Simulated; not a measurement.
GePt

Input file:

```
crystal:
  lattice:
    - [6.8298594526, 0.0, 0.0]
    - [-2.0047976875, 6.8404007024, 0.0]
    - [2.0047976875, -1.414138307, 2.770105687]
  atoms:
    - { symbol: Ge, position: [0.1848405773, 0.5880228853, 0.153182308] }
    - { symbol: Ge, position: [0.8151594227, 0.4119771147, 0.846817692] }
    - { symbol: Ge, position: [0.3151594227, 0.0880228853, 0.0228634626] }
    - { symbol: Ge, position: [0.6848405773, 0.9119771147, 0.9771365374] }
    - { symbol: Pt, position: [0.0007565327, 0.1911593657, 0.940402833] }
    - { symbol: Pt, position: [0.9992434673, 0.8088406343, 0.059597167] }
    - { symbol: Pt, position: [0.4992434673, 0.6911593657, 0.4419158984] }
    - { symbol: Pt, position: [0.5007565327, 0.3088406343, 0.5580841016] }
basis:
  ecutwfc: 420
kpoints:
  mp_grid: { grid: [6, 5, 12] }
hamiltonian:
  xc: pbesol
scf:
  occupations: { method: gaussian, width: 0.1 }
output:
  forces: true
  stress: true
  eigenvalues: true
  write_density: true
  write_potential: true
  elf: true
  volumetric_format: npy
```

Command:

```sh
dft run input.yaml --threads 4 --pin off --max-ram 10240MiB --backend cpu --events-out ev --progress --plain --runs-dir out
```

Below, planes, directions and counts refer to the conventional cell (a = 5.74 Å, b = 3.70 Å, c = 6.09 Å, α = 90.00°, β = 90.00°, γ = 90.00°).

Space group Pnma.

Computed with an electronic-structure code, DFT PBEsol, scalar-relativistic, plane waves, PAW.

Predict the valence pseudo-density and electron localisation function between the atoms.

Answer. Ge–Pt (2.49 Å): ρ at the midpoint is about 0.54 e/Å³; the ELF is about 0.40 at the midpoint.
Ge–Pt (2.66 Å): the density is about 0.39 e/Å³ at the midpoint; the ELF is about 0.40 at the midpoint; no shared electron pair shows on this line.

Does the calculation give a band gap?

Answer. It has no gap at the Fermi level in this calculation.

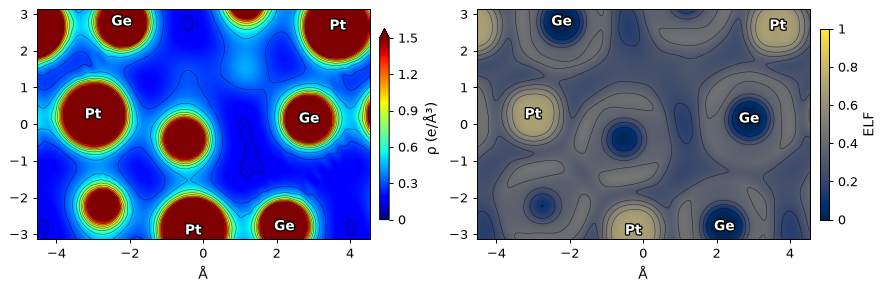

Computed valence pseudo-density and electron localisation function on the (111) plane of the conventional cell, in this order. Atoms just off the plane (Ge, 0.4 Å away) can leave unmarked features too.

Core electrons are frozen (PAW), and the valence fields are smoothed inside the atomic spheres.

Cost: the PBEsol single point behind this (8 atoms in its input) needed 25 s of wall time on 4 threads of Intel Xeon Platinum 8259CL (Skylake/Cascade Lake), with a peak memory of 1.1 GiB. The host was shared, and the program was a development build.
